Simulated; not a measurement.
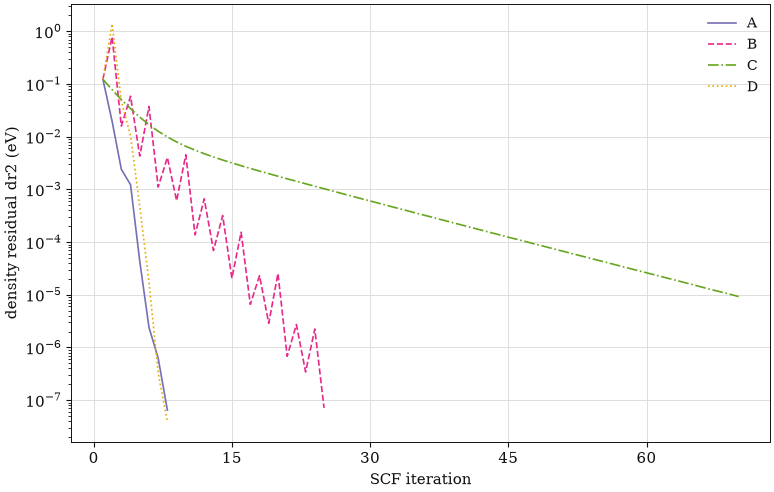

Convergence of one system under several settings.
ZnPtC₆N₆ (Fm-3m, 14 atoms in the cell); DFT, PBE, PAW, plane waves, scalar-relativistic; cutoff 420 eV, 3×3×3 k-mesh, Fermi–Dirac smearing of 0.02 eV.
All start from atomic densities corrected by a trained network.

A: iteration limit 10
B: Anderson, beta 0.8, history 2, no preconditioner
C: linear mixing, beta 0.05, no preconditioner
D: MSR1 mixing, preconditioner ldos

Q: How did each run end?

A: Run A converged in 8 iterations. Run D converged in 8 iterations. Run B converged in 25 iterations. Run C stopped unconverged after 70 (slow but unfinished convergence).

The converged runs agree in energy within 1 meV per atom.

Timing: 4 timed runs behind this (inputs of 14 atoms; 1 unconverged or failed) lasted 1.3 to 4.6 s of wall time each, on 2 threads of AMD EPYC 9R45 (Zen 5). The hosts were shared, so the times are rough. The program was a development build.
